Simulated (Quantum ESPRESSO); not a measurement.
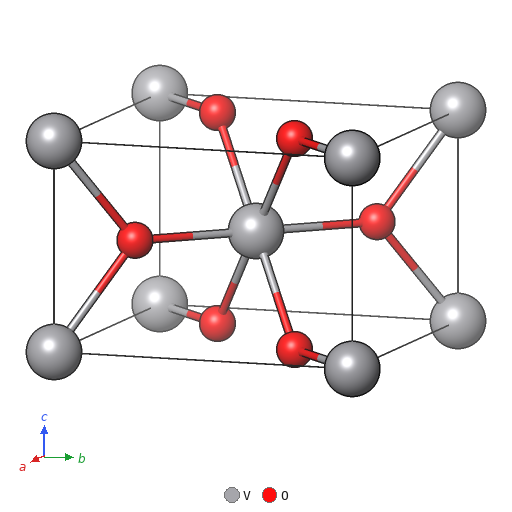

System: VO₂, space group P4_2/mnm (No. 136). The picture shows the conventional cell.

Starting cell:
```xyz
6
Lattice="4.5072 0.0000 0.0000 0.0000 4.5072 0.0000 0.0000 0.0000 3.0444" Properties=species:S:1:pos:R:3 pbc="T T T"
V     2.2536    2.2536    1.5222
V     0.0000    0.0000    0.0000
O     0.9031    3.6041    1.5222
O     3.6041    0.9031    1.5222
O     3.1567    3.1567    0.0000
O     1.3505    1.3505    0.0000
```

Computed with Quantum ESPRESSO 7.5: plane-wave DFT, collinear spins; energies at scaled volumes of the given cell, shape and fractions fixed, counted from the fit's minimum, third-order Birch-Murnaghan fit. Level: PBE, collinear spin.

- k mesh: 6×6×9
- occupations: Fermi–Dirac
- smearing width: 0.05 eV
- potentials: SSSP 1.3 efficiency PBE
- wave cutoff: 748.3 eV
- density cutoff: 5987 eV

Predict the energy and pressure against volume. The volume takes the values 9.69, 9.90, 10.10, 10.31, 10.51, 10.72, 10.93 Å³/atom.

A third-order Birch–Murnaghan fit gives V0 = 9.89 Å³/atom, B0 = 241 GPa and B′ = 4.5. The energy is 3.28 meV/atom at volume 9.69 Å³/atom and 67.75 meV/atom at 10.93 Å³/atom; the lowest computed point is at volume 9.90 Å³/atom (0.00 meV/atom). The pressure falls from 5.00 GPa at volume 9.69 Å³/atom to −19.40 GPa at 10.93 Å³/atom, and changes sign near 9.88 Å³/atom.

```json
{"volume (Å³/atom)": "9.69", "energy (meV/atom)": "3.28", "pressure (GPa)": "5.00"}
{"volume (Å³/atom)": "9.90", "energy (meV/atom)": "0.00", "pressure (GPa)": "-0.31"}
{"volume (Å³/atom)": "10.10", "energy (meV/atom)": "3.19", "pressure (GPa)": "-5.04"}
{"volume (Å³/atom)": "10.31", "energy (meV/atom)": "12.16", "pressure (GPa)": "-9.27"}
{"volume (Å³/atom)": "10.51", "energy (meV/atom)": "26.26", "pressure (GPa)": "-13.05"}
{"volume (Å³/atom)": "10.72", "energy (meV/atom)": "44.96", "pressure (GPa)": "-16.41"}
{"volume (Å³/atom)": "10.93", "energy (meV/atom)": "67.75", "pressure (GPa)": "-19.40"}
```

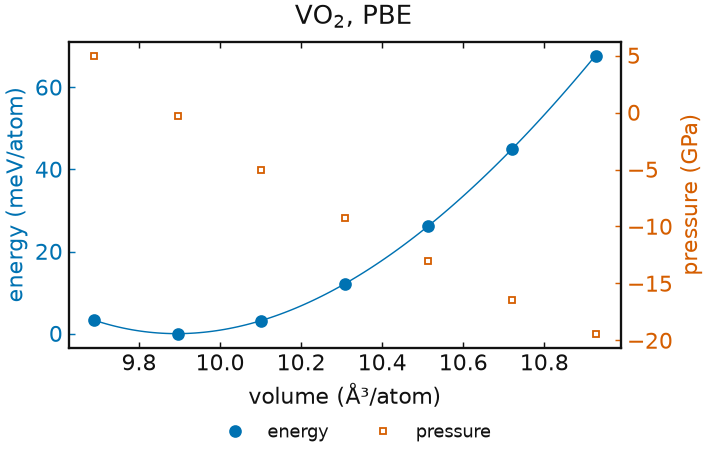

Keep in mind: the atomic fractions, and in a volume scan the shape, are frozen while scaling, which makes layered, chain and framework solids too stiff.

Timing: a run of the PBE equation of state behind this (6 atoms in its input) took 15 min (wall time) on 2 MPI ranks of Arm Neoverse V1. Command: `OMP_NUM_THREADS=1 mpirun -n 2 pw.x -nk 2 -in pw.in > pw.out`. The host was shared with other jobs, which can slow a run.
